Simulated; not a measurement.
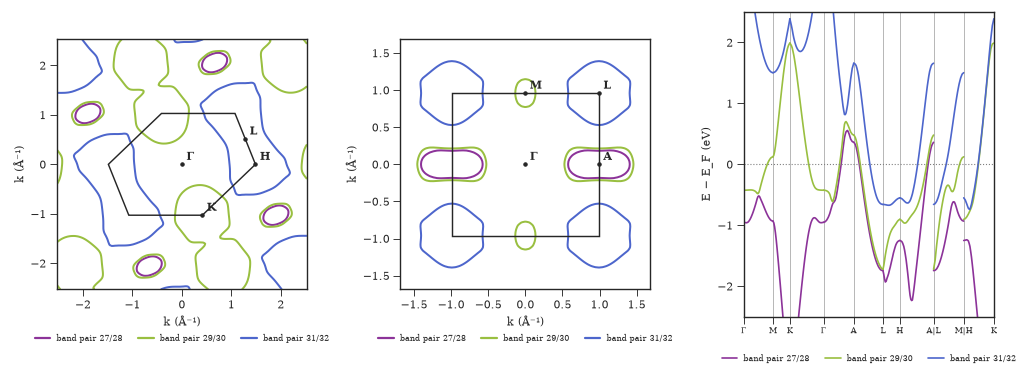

HfBe2 in space group P6/mmm: cuts through the Fermi surface in the plane through Γ, H and L and the plane through Γ, A and M, and the bands that cross the Fermi level.

These are results of DFT PBE, spin-orbit coupling, plane waves, PAW; levels and slopes on a dense k mesh at the converged density, not measurements. Non-magnetic. With an inversion centre and no moment every band is doubly degenerate; a pair is shown and named once. Mesh 24×24×20, interpolated with the band slopes. Unrelaxed database geometry. The cell comes from a database of computed structures, not from a measurement.

For each band, read its level at the labelled points (eV from the Fermi level).

```
           band      Γ      A      K      H      M      L
band pair 27/28  −0.95  +0.36  below  −1.25  −0.93  −1.74
band pair 29/30  −0.42  +0.48  +1.99  −0.90  +0.12  −1.72
band pair 31/32  above  +1.66  +2.39  −0.55  +1.50  −0.66
```

Negative values are filled states; "above" and "below" lie outside the plotted window.

What are the full three-dimensional sheets?

Band pair 27/28: one hole pocket centred at A (1.1 % of the zone).
Band pair 29/30: one hole pocket centred at A (2.1 % of the zone) and an open sheet between a filled part that runs through the repeated zones in all directions and an empty one that does so in two; mean Fermi speed 5.0 × 10⁵ m/s.
Band pair 31/32: an open sheet between a empty part that runs through the repeated zones in all directions and a filled one that does so in two; mean Fermi speed 4.5 × 10⁵ m/s.
A pocket cut by a face of the zone is counted once with the part on the opposite face.

Necks and pockets thinner than about two mesh steps aren't resolved, so separate pockets may in truth be joined.

The run behind this (3 atoms in its input) needed 3.6 min of wall time on one thread of Arm Neoverse V2, with a peak memory of 1.1 GiB. Launch command: `dft run input.yaml --threads 1 --pin off --max-ram 3072MiB --backend cpu --events-out ev --progress --plain --runs-dir out`. The host was shared, and the program was a development build.
